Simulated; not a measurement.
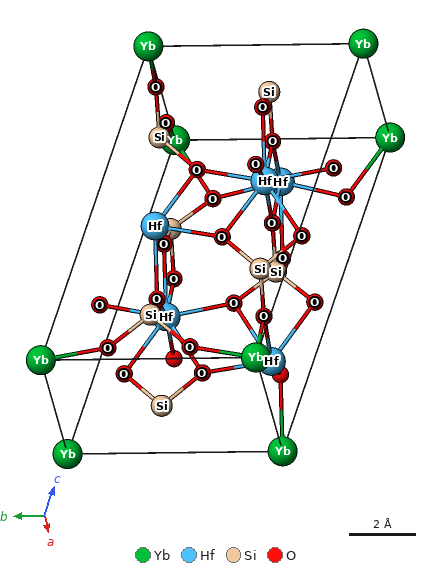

Starting structure of a defect cell of composition YbHf₅Si₆O₂₄ (cell charge −2). The picture is a ball-and-stick view of the cell of the calculation, seen from a free direction.

Theory: DFT PBE+U, scalar-relativistic, plane waves, PAW.

Settings: plane-wave cutoff 420 eV; k-point mesh 2 × 2 × 2; occupations gaussian; smearing width 0.02 eV; U Yb 6.0 eV; collinear spin; atoms relaxed in a fixed cell; force threshold 0.03 eV/Å; at most 40 steps.

```
CELL_PARAMETERS angstrom
6.64491 0.00000 0.00000
0.00000 -6.64491 0.00000
-3.32245 3.32245 -9.02242
ATOMIC_POSITIONS crystal
Yb 0.00000 0.00000 0.00000
Hf 0.33248 0.33248 0.66496
Hf 0.66752 0.66752 0.33504
Hf 0.25000 0.75000 0.50000
Hf 0.58092 0.08092 0.16183
Hf 0.91908 0.41908 0.83817
Si 0.75000 0.25000 0.50000
Si 0.08314 0.58314 0.16628
Si 0.41686 0.91686 0.83372
Si 0.16717 0.16717 0.33433
Si 0.50000 0.50000 0.00000
Si 0.83283 0.83283 0.66567
O 0.88888 0.07886 0.77810
O 0.22819 0.41320 0.45632
O 0.56081 0.74278 0.12191
O 0.99660 0.30828 0.61670
O 0.32797 0.64471 0.28932
O 0.66906 0.97781 0.95653
O 0.62010 0.30842 0.61670
O 0.96135 0.64462 0.28932
O 0.28746 0.97872 0.95653
O 0.22813 0.04312 0.45632
O 0.56111 0.37913 0.12191
O 0.88922 0.69923 0.77810
O 0.58680 0.77181 0.54368
O 0.92114 0.11112 0.22190
O 0.25722 0.43919 0.87809
O 0.69172 0.00340 0.38330
O 0.02219 0.33094 0.04347
O 0.35529 0.67203 0.71068
O 0.69158 0.37990 0.38330
O 0.02128 0.71254 0.04347
O 0.35538 0.03865 0.71068
O 0.30077 0.11078 0.22190
O 0.62087 0.43890 0.87809
O 0.95688 0.77187 0.54368
```

Predict the outcome.

After 5 geometry steps the energy has fallen by 1.305 eV per cell of the calculation. Largest force component: 4.6 eV/Å at the start, 0.016 eV/Å at the end. The largest moves, 0.10 Å, are those of 8 atoms (O13, O18, O21, O24 and others). O13 goes along [−1 1 −2]. Hf and Si and Yb stay in place. The cell stays as it was. Some distances before and after: Yb1–O13 2.366 → 2.466 Å, Yb1–O18 2.092 → 2.191 Å, Si8–O29 1.684 → 1.598 Å, Hf5–O18 2.245 → 2.207 Å. Bond angles that change, for instance: O13–Si12–O24 102.4° → 109.5°, Hf5–O26–Si10 155.9° → 162.1°, Hf6–O29–Si8 96.8° → 100.9°. The program noted that the starting moments weren't kept. Cost: 67 s on 8 threads of Arm Neoverse V2, with other jobs on the host, peak memory 2.9 GiB.

The end point in the same view:

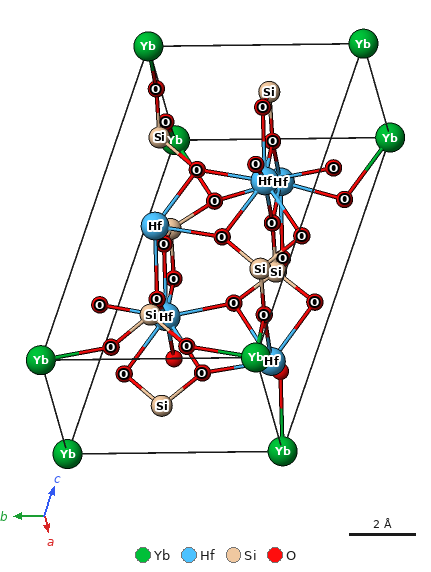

Limits of the set-up: the periodic images lie only 6.6 Å apart, so the values are limited by the cell's size; the cell is charged, on a uniform background, and energies carry no finite-size correction.
